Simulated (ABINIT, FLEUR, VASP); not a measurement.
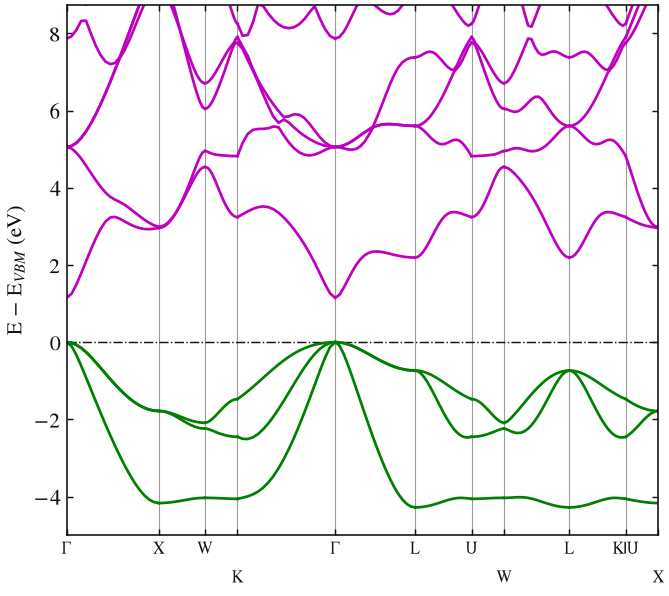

Band structure. Energies are counted from the top of the valence band.

> Which system does the plot belong to?
A. zincblende CdTe, space group F-43m (No. 216), 2 atoms in the primitive cell (cubic a = 6.563 Å); r2SCAN
B. rocksalt MgSe, space group Fm-3m (No. 225), 2 atoms in the primitive cell (cubic a = 5.451 Å); TB-mBJ
C. wurtzite InP, space group P6_3mc, 4 atoms in the cell (a = 4.168 Å, c = 6.840 Å (hexagonal axes)); BLYP
D. rocksalt GaN, space group Fm-3m (No. 225), 2 atoms in the primitive cell (cubic a = 4.270 Å); PBEsol

A. The material is gapped. The gap along this path is 1.15 eV and direct: both edges lie at Γ. Three bands meet at the valence-band top at Γ: it is triply degenerate (spin aside). The top valence band spans 2.1 eV and the lowest conduction band 3.4 eV. A face-centred cubic lattice: the path Γ–X–W–K–Γ–L–U–W–L–K|U–X runs through the special points of its Brillouin zone.

VASP; r2SCAN, VASP PAW PBE potentials, release 64 (Cd, Te), no spin polarisation, no spin-orbit coupling, 8×8×8 k mesh, 520 eV cutoff.

The PAW data sets were made with another functional. Spin-orbit coupling is left out, which matters for Te. LDA, GGA and most meta-GGA functionals understate gaps. The cell was derived from a database entry in an earlier step, so it needn't be the measured one.

Wall-clock: BLYP band structure in ABINIT (4 atoms), 2.3 min on one thread. Time covers all that its run computed. The hosts were shared with other jobs.
